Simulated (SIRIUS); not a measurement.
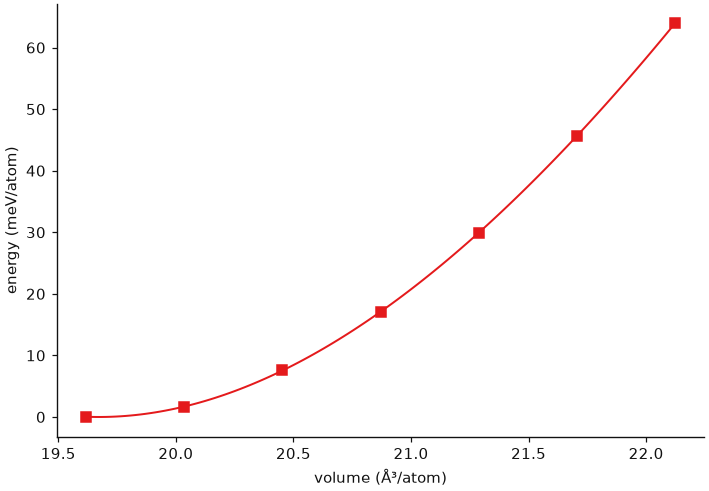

The picture above shows the energy against volume.

Method: plane-wave DFT, no spin polarisation; energies at scaled volumes of the given cell, shape and fractions fixed, counted from the fit's minimum, third-order Birch-Murnaghan fit (SIRIUS 7.10.0). Level: PBEsol.

For which of these solids was it computed?
A. CdS, Fm-3m (No. 225)
B. HfS₂, P-3m1 (No. 164)
C. YN, F-43m (No. 216)

A, CdS: energy from 0.04 meV/atom to 63.93 meV/atom, V0 19.67 Å³/atom, B0 84.2 GPa. The others give: HfS₂, energy from 0.06 meV/atom to 37.60 meV/atom, V0 22.76 Å³/atom, B0 97.8 GPa; YN, energy from 0.01 meV/atom to 60.02 meV/atom, V0 17.84 Å³/atom, B0 119 GPa.

For CdS, limits of the calculation: the fit and the printed pressures may not fully agree, or the minimum may lie near the end of the range.

For HfS₂, limits of the calculation: the atomic fractions, and in a volume scan the shape, are frozen while scaling, which makes layered, chain and framework solids too stiff.

Cost: 3 timed runs behind this (PBEsol equation of state; inputs of 2 to 3 atoms) took 5.7 to 9.9 min of wall time each, on one thread of Arm Neoverse V1 or Arm Neoverse V2. The hosts were shared with other jobs, which can slow a run.
